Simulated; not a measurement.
**Ta6H2C7: geometry relaxation (part 4 of 4)**

The same run, continued: Ta6H2C7 (slab, 30 atoms in the cell); DFT PBE+D3(BJ), scalar-relativistic, plane waves, PAW, no spin polarisation; cutoff 420 eV, 4×4×1 k-mesh, Gaussian smearing of 0.1 eV. The structure derives from an entry of the Crystallography Open Database. The input holds or restrains some coordinates. It belongs to a series of runs on one base structure; here: 1 C2H4 a cell, tilted, over a top Ta site.

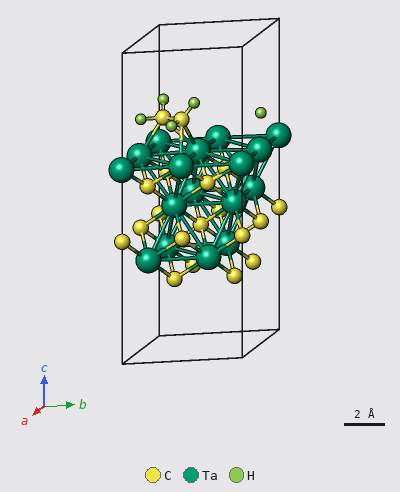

The geometry at step 19 of the log (ball-and-stick view of the cell of the calculation, with the vacuum cut short, seen slightly off an axis).

Trajectory as extended XYZ, continued
```
30
Lattice="6.2855 0.0000 0.0000 -3.1428 5.4434 0.0000 0.0000 0.0000 27.2392" Properties=species:S:1:pos:R:3:forces:R:3 step=13 energy=-122766.58516
C     0.0000    1.8145    8.0000    0.0089  -0.0126   2.6837
C    -1.5714    4.5362    8.0000   -0.0288  -0.0154   2.7061
C     3.1428    1.8145    8.0000    0.0098   0.0085   2.6611
C     1.5714    4.5362    8.0000    0.0237  -0.0177   2.7118
Ta    1.5714    0.9072    9.2830    0.0422  -0.0030  -3.3579
Ta    0.0000    3.6289    9.2830    0.0225   0.0575  -3.3131
Ta    4.7141    0.9072    9.2830   -0.0721   0.0048  -3.3700
Ta    3.1428    3.6289    9.2830   -0.0053  -0.0140  -3.3846
C     1.5714    2.7217   10.5661    0.0028  -0.0716   0.7496
C     3.1428    0.0000   10.5661    0.0001  -0.0995   0.6882
C    -1.5714    2.7217   10.5661    0.0213  -0.0763   0.7098
C     0.0000    0.0000   10.5661    0.0109  -0.0876   0.6746
Ta    3.1435    1.8047   11.8841    0.0046   0.0121  -0.0032
Ta    1.5762    4.5292   11.8848    0.0108  -0.0021   0.0026
Ta   -0.0044    1.8011   11.8782   -0.0073  -0.0197  -0.0015
Ta   -1.5699    4.5257   11.8881   -0.0132  -0.0041   0.0005
C     3.1461    3.6085   13.1930    0.0026   0.0021   0.0052
C     4.7135    0.8937   13.1962   -0.0041  -0.0002  -0.0143
C     0.0008    3.6034   13.1916    0.0045  -0.0067   0.0112
C     1.5744    0.8956   13.1878   -0.0018   0.0076  -0.0080
Ta   -1.5598    2.7011   14.3654   -0.0349  -0.0167   0.0682
Ta    0.0046   -0.0159   14.3327    0.0024  -0.0103  -0.0277
Ta    1.5650    2.7041   14.3598    0.0567  -0.0319   0.0506
Ta    3.1439   -0.0208   14.3766    0.0265  -0.0179   0.0492
C     2.9427    0.5983   16.7327   -0.0743  -0.0564  -0.0720
C     3.8280    1.5003   17.2635   -0.1379   0.1133  -0.1385
H     3.4055   -0.4060   16.3620   -0.0043   0.1393  -0.0147
H     1.9515    0.4633   17.1727    0.1032   0.0816  -0.0037
H     3.5297    2.2251   18.0198   -0.0148   0.0580  -0.0305
H     4.8847    1.4652   16.9730    0.0452   0.0791  -0.0331
30
Lattice="6.2855 0.0000 0.0000 -3.1428 5.4434 0.0000 0.0000 0.0000 27.2392" Properties=species:S:1:pos:R:3:forces:R:3 step=14 energy=-122766.68791
C     0.0000    1.8145    8.0000    0.0110  -0.0113   2.6835
C    -1.5714    4.5362    8.0000   -0.0270  -0.0131   2.7229
C     3.1428    1.8145    8.0000    0.0112   0.0009   2.6711
C     1.5714    4.5362    8.0000    0.0227  -0.0185   2.7246
Ta    1.5714    0.9072    9.2830    0.0373  -0.0068  -3.3617
Ta    0.0000    3.6289    9.2830    0.0256   0.0616  -3.3171
Ta    4.7141    0.9072    9.2830   -0.0758  -0.0007  -3.3789
Ta    3.1428    3.6289    9.2830   -0.0076   0.0034  -3.3909
C     1.5714    2.7217   10.5661    0.0099  -0.0921   0.7734
C     3.1428    0.0000   10.5661    0.0065  -0.1327   0.7230
C    -1.5714    2.7217   10.5661    0.0254  -0.0924   0.7244
C     0.0000    0.0000   10.5661    0.0216  -0.1270   0.6879
Ta    3.1443    1.8047   11.8833    0.0109   0.0019   0.0281
Ta    1.5781    4.5251   11.8872   -0.0164  -0.0017  -0.0054
Ta   -0.0057    1.7975   11.8781    0.0009   0.0101   0.0381
Ta   -1.5687    4.5211   11.8908   -0.0008  -0.0154   0.0000
C     3.1489    3.6025   13.1993   -0.0001  -0.0023  -0.0088
C     4.7142    0.8926   13.1963    0.0020  -0.0062  -0.0099
C     0.0032    3.5909   13.2006    0.0055   0.0129   0.0106
C     1.5739    0.8953   13.1860    0.0028  -0.0041   0.0010
Ta   -1.5609    2.6930   14.3829   -0.0432  -0.0109  -0.0294
Ta    0.0053   -0.0197   14.3303   -0.0024  -0.0180   0.0539
Ta    1.5731    2.6956   14.3743    0.0728  -0.0532  -0.0039
Ta    3.1445   -0.0252   14.3683    0.0601  -0.0345   0.1367
C     2.9248    0.7017   16.6610   -0.1341  -0.1235  -0.1134
C     3.7879    1.6566   17.1578   -0.1819   0.2202  -0.2111
H     3.4274   -0.3143   16.3585   -0.0236   0.1799  -0.0473
H     1.9571    0.5348   17.1436    0.1144   0.1054  -0.0115
H     3.4794    2.3703   17.9197   -0.0046   0.0812  -0.0413
H     4.8499    1.6285   16.8765    0.0770   0.0869  -0.0492
30
Lattice="6.2855 0.0000 0.0000 -3.1428 5.4434 0.0000 0.0000 0.0000 27.2392" Properties=species:S:1:pos:R:3:forces:R:3 step=16 energy=-122767.00565
C     0.0000    1.8145    8.0000    0.0125  -0.0097   2.6957
C    -1.5714    4.5362    8.0000   -0.0122  -0.0091   2.7610
C     3.1428    1.8145    8.0000    0.0203  -0.0168   2.6969
C     1.5714    4.5362    8.0000    0.0156  -0.0148   2.7405
Ta    1.5714    0.9072    9.2830    0.0114  -0.0033  -3.3571
Ta    0.0000    3.6289    9.2830    0.0288   0.0490  -3.3458
Ta    4.7141    0.9072    9.2830   -0.0697  -0.0026  -3.4072
Ta    3.1428    3.6289    9.2830   -0.0156   0.0303  -3.3939
C     1.5714    2.7217   10.5661    0.0475  -0.1448   0.8260
C     3.1428    0.0000   10.5661    0.0369  -0.1888   0.7885
C    -1.5714    2.7217   10.5661    0.0501  -0.1401   0.7707
C     0.0000    0.0000   10.5661    0.0679  -0.2002   0.7192
Ta    3.1480    1.8016   11.8839    0.0151   0.0114   0.0282
Ta    1.5814    4.5185   11.8891   -0.0280  -0.0153  -0.0121
Ta   -0.0044    1.7921   11.8824    0.0110   0.0398   0.0272
Ta   -1.5636    4.5122   11.8955    0.0043  -0.0246   0.0014
C     3.1555    3.5929   13.2058    0.0054  -0.0142  -0.0113
C     4.7197    0.8867   13.1966    0.0072  -0.0060  -0.0102
C     0.0159    3.5701   13.2177   -0.0211   0.0456   0.0005
C     1.5770    0.8880   13.1865    0.0113  -0.0047  -0.0090
Ta   -1.5609    2.6806   14.4000   -0.0264   0.0004  -0.0926
Ta    0.0079   -0.0294   14.3336   -0.0091   0.0001   0.1056
Ta    1.6034    2.6706   14.4028    0.2158  -0.1184   0.0884
Ta    3.1528   -0.0364   14.3594    0.0896  -0.0470   0.1526
C     2.8607    0.8791   16.5168   -0.2145  -0.2722  -0.1484
C     3.6839    1.9440   16.9104   -0.3488   0.4386  -0.3958
H     3.4398   -0.1445   16.3508   -0.1053   0.2832  -0.0575
H     1.9583    0.6724   17.1012    0.0739   0.1152  -0.0146
H     3.3895    2.6180   17.7135    0.0309   0.1370  -0.0858
H     4.7673    1.8868   16.6763    0.0946   0.0793  -0.0646
30
Lattice="6.2855 0.0000 0.0000 -3.1428 5.4434 0.0000 0.0000 0.0000 27.2392" Properties=species:S:1:pos:R:3:forces:R:3 step=18 energy=-122767.53838
C     0.0000    1.8145    8.0000    0.0051  -0.0142   2.7236
C    -1.5714    4.5362    8.0000    0.0156  -0.0185   2.8049
C     3.1428    1.8145    8.0000    0.0451  -0.0346   2.7161
C     1.5714    4.5362    8.0000    0.0106  -0.0052   2.7627
Ta    1.5714    0.9072    9.2830   -0.0442  -0.0017  -3.3497
Ta    0.0000    3.6289    9.2830    0.0285   0.0351  -3.4031
Ta    4.7141    0.9072    9.2830   -0.0460  -0.0074  -3.4560
Ta    3.1428    3.6289    9.2830   -0.0367   0.0738  -3.3860
C     1.5714    2.7217   10.5661    0.1151  -0.1805   0.8916
C     3.1428    0.0000   10.5661    0.1171  -0.2325   0.8597
C    -1.5714    2.7217   10.5661    0.1143  -0.1737   0.8402
C     0.0000    0.0000   10.5661    0.1558  -0.2714   0.7697
Ta    3.1545    1.7984   11.8849    0.0142   0.0159   0.0427
Ta    1.5857    4.5138   11.8908   -0.0555  -0.0250  -0.0106
Ta    0.0031    1.7914   11.8873    0.0124   0.0866   0.0383
Ta   -1.5556    4.5063   11.9000    0.0205  -0.0357   0.0000
C     3.1677    3.5861   13.2127   -0.0132  -0.0062  -0.0349
C     4.7309    0.8817   13.1971    0.0219  -0.0053  -0.0150
C     0.0382    3.5567   13.2363   -0.0705   0.1436  -0.0565
C     1.5879    0.8807   13.1894    0.0231  -0.0018  -0.0155
Ta   -1.5496    2.6717   14.4098   -0.0073  -0.0529  -0.0974
Ta    0.0158   -0.0330   14.3417   -0.0157   0.0197   0.1239
Ta    1.6671    2.6333   14.4525    0.3925  -0.2200   0.2479
Ta    3.1679   -0.0464   14.3545    0.1275  -0.0929   0.1339
C     2.7483    1.0002   16.3976   -0.2963  -0.1539  -0.0884
C     3.5305    2.1782   16.6421   -0.5883   0.5373  -0.7931
H     3.4031    0.0037   16.3472   -0.1767   0.3513  -0.0582
H     1.9340    0.7779   17.0938    0.0207   0.0721  -0.0019
H     3.2973    2.8072   17.5043    0.0354   0.1565  -0.1675
H     4.6445    2.0453   16.4988    0.0768   0.0382  -0.0229
30
Lattice="6.2855 0.0000 0.0000 -3.1428 5.4434 0.0000 0.0000 0.0000 27.2392" Properties=species:S:1:pos:R:3:forces:R:3 step=19 energy=-122767.87016
C     0.0000    1.8145    8.0000    0.0073  -0.0201   2.7410
C    -1.5714    4.5362    8.0000    0.0229  -0.0217   2.8173
C     3.1428    1.8145    8.0000    0.0539  -0.0398   2.7235
C     1.5714    4.5362    8.0000    0.0134  -0.0065   2.7675
Ta    1.5714    0.9072    9.2830   -0.0765  -0.0103  -3.3343
Ta    0.0000    3.6289    9.2830    0.0205   0.0285  -3.4419
Ta    4.7141    0.9072    9.2830   -0.0318  -0.0014  -3.4548
Ta    3.1428    3.6289    9.2830   -0.0395   0.0975  -3.3823
C     1.5714    2.7217   10.5661    0.1466  -0.2018   0.9159
C     3.1428    0.0000   10.5661    0.1482  -0.2381   0.8771
C    -1.5714    2.7217   10.5661    0.1505  -0.1895   0.8613
C     0.0000    0.0000   10.5661    0.2137  -0.2854   0.8025
Ta    3.1576    1.7976   11.8876   -0.0062  -0.0225  -0.0095
Ta    1.5854    4.5112   11.8887   -0.0050   0.0190   0.0147
Ta    0.0074    1.7959   11.8910    0.0355  -0.0027  -0.0077
Ta   -1.5503    4.5029   11.9009   -0.0355   0.0661  -0.0477
C     3.1716    3.5866   13.2123   -0.0195   0.0268  -0.0434
C     4.7380    0.8765   13.1951    0.0332  -0.0291  -0.0199
C     0.0510    3.5573   13.2389   -0.0985   0.1535  -0.0925
C     1.5943    0.8762   13.1934    0.0082  -0.0189  -0.0253
Ta   -1.5411    2.6686   14.3930   -0.0064  -0.0824   0.1460
Ta    0.0184   -0.0337   14.3551    0.0256   0.0263  -0.0849
Ta    1.7078    2.6122   14.4781    0.3528  -0.2198   0.2721
Ta    3.1778   -0.0542   14.3549    0.1284  -0.0613   0.0673
C     2.6765    1.0507   16.3456   -0.2445   0.0262  -0.0756
C     3.4383    2.2787   16.5039   -0.5040   0.3499  -0.7260
H     3.3679    0.0779   16.3406   -0.1726   0.3535  -0.0553
H     1.9157    0.8263   17.0978   -0.0450   0.0629   0.0092
H     3.2446    2.8955   17.3868   -0.0082   0.1724  -0.1905
H     4.5713    2.1002   16.4220   -0.0641   0.0655  -0.0254
30
Lattice="6.2855 0.0000 0.0000 -3.1428 5.4434 0.0000 0.0000 0.0000 27.2392" Properties=species:S:1:pos:R:3:forces:R:3 step=21 energy=-122768.31013
C     0.0000    1.8145    8.0000    0.0088  -0.0259   2.7699
C    -1.5714    4.5362    8.0000    0.0204  -0.0214   2.8053
C     3.1428    1.8145    8.0000    0.0529  -0.0381   2.7253
C     1.5714    4.5362    8.0000    0.0213  -0.0060   2.7772
Ta    1.5714    0.9072    9.2830   -0.1070   0.0111  -3.4007
Ta    0.0000    3.6289    9.2830    0.0332  -0.0012  -3.4600
Ta    4.7141    0.9072    9.2830   -0.0048   0.0060  -3.4762
Ta    3.1428    3.6289    9.2830   -0.0627   0.1038  -3.3922
C     1.5714    2.7217   10.5661    0.1118  -0.1389   0.8730
C     3.1428    0.0000   10.5661    0.1306  -0.1696   0.7860
C    -1.5714    2.7217   10.5661    0.1380  -0.1402   0.7868
C     0.0000    0.0000   10.5661    0.1737  -0.1972   0.7467
Ta    3.1551    1.7991   11.8782    0.0279   0.0884   0.0547
Ta    1.5767    4.5208   11.8907   -0.0034  -0.0658  -0.1186
Ta    0.0064    1.8059   11.8887   -0.0537   0.1178  -0.0184
Ta   -1.5573    4.5198   11.8845    0.0324  -0.1313  -0.0330
C     3.1678    3.6042   13.1931    0.0530  -0.1101   0.0380
C     4.7374    0.8813   13.1850   -0.0045   0.0980  -0.0026
C     0.0260    3.5925   13.2270    0.0366  -0.1097   0.0381
C     1.5929    0.8779   13.1770    0.0825   0.0658   0.0429
Ta   -1.5594    2.6706   14.4003    0.1355   0.0929  -0.4366
Ta    0.0216   -0.0188   14.3314   -0.1094   0.0372   0.2641
Ta    1.7253    2.6086   14.4734   -0.1311   0.0762  -0.0736
Ta    3.1794   -0.0336   14.3538   -0.0449  -0.0785   0.0233
C     2.4934    1.2054   16.2614   -0.1475  -0.1326   0.0823
C     3.2346    2.4770   16.3160    0.0423   0.1376   0.0925
H     3.2237    0.2776   16.3302   -0.0883   0.2013  -0.0567
H     1.7862    0.9851   17.0699   -0.0669   0.1220  -0.0884
H     3.0750    3.1048   17.2046   -0.1114   0.1360  -0.2757
H     4.3884    2.2556   16.3667   -0.1616   0.0704  -0.0739
30
Lattice="6.2855 0.0000 0.0000 -3.1428 5.4434 0.0000 0.0000 0.0000 27.2392" Properties=species:S:1:pos:R:3:forces:R:3 step=23 energy=-122768.47511
C     0.0000    1.8145    8.0000    0.0033  -0.0167   2.7737
C    -1.5714    4.5362    8.0000    0.0104  -0.0086   2.7975
C     3.1428    1.8145    8.0000    0.0395  -0.0248   2.7332
C     1.5714    4.5362    8.0000    0.0148   0.0038   2.7743
Ta    1.5714    0.9072    9.2830   -0.0976   0.0104  -3.4501
Ta    0.0000    3.6289    9.2830    0.0434  -0.0201  -3.5204
Ta    4.7141    0.9072    9.2830   -0.0052   0.0001  -3.5509
Ta    3.1428    3.6289    9.2830   -0.0570   0.0855  -3.4516
C     1.5714    2.7217   10.5661   -0.0038  -0.0124   0.8026
C     3.1428    0.0000   10.5661    0.0254  -0.0310   0.7231
C    -1.5714    2.7217   10.5661    0.0248  -0.0263   0.7168
C     0.0000    0.0000   10.5661    0.0594  -0.0538   0.7130
Ta    3.1458    1.8119   11.8720    0.0017   0.0021   0.0129
Ta    1.5642    4.5364   11.8818    0.0118  -0.0052  -0.0163
Ta   -0.0075    1.8178   11.8812    0.0219   0.0106  -0.0084
Ta   -1.5643    4.5304   11.8777   -0.0104  -0.0076  -0.0099
C     3.1497    3.6304   13.1744    0.0097  -0.0053  -0.0063
C     4.7125    0.9055   13.1807    0.0032   0.0128   0.0031
C    -0.0004    3.6255   13.2184   -0.0048  -0.0033   0.0067
C     1.5715    0.8974   13.1694    0.0100   0.0071   0.0065
Ta   -1.5883    2.7126   14.3682   -0.0169  -0.0084  -0.0482
Ta   -0.0146    0.0097   14.3386   -0.0139  -0.0096   0.0198
Ta    1.6587    2.6673   14.4149   -0.0222   0.0134  -0.0500
Ta    3.1390    0.0118   14.3621    0.0113   0.0079  -0.0242
C     2.3563    1.3847   16.2362   -0.1145  -0.0523   0.0609
C     3.0973    2.6657   16.2481    0.0031   0.1277   0.0606
H     3.0800    0.4897   16.3600    0.0148  -0.0249   0.0138
H     1.5936    1.2255   17.0058    0.0044   0.0042  -0.0215
H     2.8549    3.3909   17.0330   -0.0015   0.0027  -0.0600
H     4.2314    2.4745   16.3691    0.0365   0.0203   0.0005
30
Lattice="6.2855 0.0000 0.0000 -3.1428 5.4434 0.0000 0.0000 0.0000 27.2392" Properties=species:S:1:pos:R:3:forces:R:3 step=24 energy=-122768.47847
C     0.0000    1.8145    8.0000    0.0022  -0.0147   2.7736
C    -1.5714    4.5362    8.0000    0.0090  -0.0059   2.7958
C     3.1428    1.8145    8.0000    0.0374  -0.0223   2.7341
C     1.5714    4.5362    8.0000    0.0139   0.0052   2.7738
Ta    1.5714    0.9072    9.2830   -0.0956   0.0110  -3.4583
Ta    0.0000    3.6289    9.2830    0.0428  -0.0246  -3.5255
Ta    4.7141    0.9072    9.2830   -0.0042   0.0013  -3.5585
Ta    3.1428    3.6289    9.2830   -0.0563   0.0796  -3.4607
C     1.5714    2.7217   10.5661   -0.0220   0.0096   0.7907
C     3.1428    0.0000   10.5661    0.0057  -0.0065   0.7078
C    -1.5714    2.7217   10.5661    0.0069  -0.0039   0.7069
C     0.0000    0.0000   10.5661    0.0376  -0.0239   0.7092
Ta    3.1444    1.8139   11.8708   -0.0052  -0.0072   0.0102
Ta    1.5623    4.5395   11.8805    0.0021   0.0037  -0.0059
Ta   -0.0085    1.8200   11.8807    0.0149   0.0044  -0.0045
Ta   -1.5661    4.5328   11.8764    0.0031   0.0036  -0.0062
C     3.1461    3.6347   13.1701    0.0065  -0.0002  -0.0040
C     4.7088    0.9099   13.1809    0.0062   0.0036  -0.0090
C    -0.0061    3.6327   13.2180   -0.0108  -0.0083   0.0060
C     1.5685    0.9011   13.1691   -0.0040  -0.0013   0.0136
Ta   -1.5960    2.7189   14.3647    0.0088   0.0074   0.0160
Ta   -0.0208    0.0121   14.3387   -0.0018   0.0006   0.0123
Ta    1.6475    2.6777   14.4064   -0.0076  -0.0015   0.0057
Ta    3.1334    0.0214   14.3634   -0.0162   0.0176   0.0582
C     2.3340    1.4273   16.2473    0.0450  -0.0361  -0.0245
C     3.0766    2.7137   16.2456    0.0651  -0.0636  -0.0440
H     3.0552    0.5302   16.3800   -0.0220   0.0434  -0.0291
H     1.5659    1.2782   17.0111   -0.0302  -0.0055   0.0087
H     2.8254    3.4573   17.0070   -0.0094   0.0123   0.0181
H     4.2121    2.5276   16.3759   -0.0218   0.0217  -0.0107
30
Lattice="6.2855 0.0000 0.0000 -3.1428 5.4434 0.0000 0.0000 0.0000 27.2392" Properties=species:S:1:pos:R:3:forces:R:3 step=26 energy=-122768.47906
C     0.0000    1.8145    8.0000    0.0029  -0.0149   2.7742
C    -1.5714    4.5362    8.0000    0.0100  -0.0058   2.7963
C     3.1428    1.8145    8.0000    0.0381  -0.0221   2.7352
C     1.5714    4.5362    8.0000    0.0144   0.0049   2.7742
Ta    1.5714    0.9072    9.2830   -0.0957   0.0103  -3.4594
Ta    0.0000    3.6289    9.2830    0.0416  -0.0241  -3.5275
Ta    4.7141    0.9072    9.2830   -0.0050   0.0030  -3.5588
Ta    3.1428    3.6289    9.2830   -0.0568   0.0779  -3.4598
C     1.5714    2.7217   10.5661   -0.0152   0.0081   0.7926
C     3.1428    0.0000   10.5661    0.0109  -0.0073   0.7111
C    -1.5714    2.7217   10.5661    0.0117  -0.0066   0.7113
C     0.0000    0.0000   10.5661    0.0435  -0.0254   0.7089
Ta    3.1448    1.8133   11.8716   -0.0012   0.0001   0.0016
Ta    1.5629    4.5396   11.8803    0.0001  -0.0014   0.0017
Ta   -0.0072    1.8200   11.8804   -0.0002   0.0021   0.0000
Ta   -1.5655    4.5327   11.8765   -0.0001  -0.0002  -0.0011
C     3.1471    3.6345   13.1702    0.0009  -0.0013   0.0000
C     4.7099    0.9096   13.1804   -0.0003   0.0018   0.0003
C    -0.0056    3.6322   13.2185   -0.0014  -0.0041   0.0005
C     1.5688    0.9005   13.1701    0.0004  -0.0005   0.0002
Ta   -1.5945    2.7184   14.3649    0.0037   0.0011  -0.0031
Ta   -0.0206    0.0120   14.3393   -0.0012  -0.0016   0.0012
Ta    1.6489    2.6766   14.4067   -0.0007   0.0032  -0.0005
Ta    3.1342    0.0210   14.3646   -0.0006   0.0034   0.0018
C     2.3396    1.4201   16.2428   -0.0016   0.0017  -0.0018
C     3.0812    2.7066   16.2428    0.0041  -0.0019   0.0008
H     3.0628    0.5268   16.3736   -0.0006   0.0010   0.0013
H     1.5697    1.2692   17.0056    0.0002  -0.0012   0.0005
H     2.8269    3.4482   17.0063   -0.0027   0.0015   0.0000
H     4.2166    2.5285   16.3741    0.0010  -0.0018  -0.0015
```

Key numbers

| quantity | value |
| --- | --- |
| outcome | converged under the restraints of the input |
| electrons treated | 216 |
| free energy | −122768.4791 eV |
| work function, top face | 3.67 eV |
| work function, bottom face | 6.79 eV |
| Fermi energy | 2.358 eV |
| gap on the k-point mesh | none (metallic) |
| final volume | 931.98 Å³ |
| work function (upper face) | 3.67 eV |
| largest force (length of the vector) at the end, held atoms and coordinates included | 3.559 eV/Å |
| hardware | 4 threads of Arm Neoverse V1, 24 GiB of memory available, shared host |
| wall time | 24 min (CPU time 1.6 h) |
| peak memory | 3 GiB |

Warnings of the run: the exchange-correlation potential is rough where the density is thin. Spin–orbit coupling is left out, which matters for Ta.
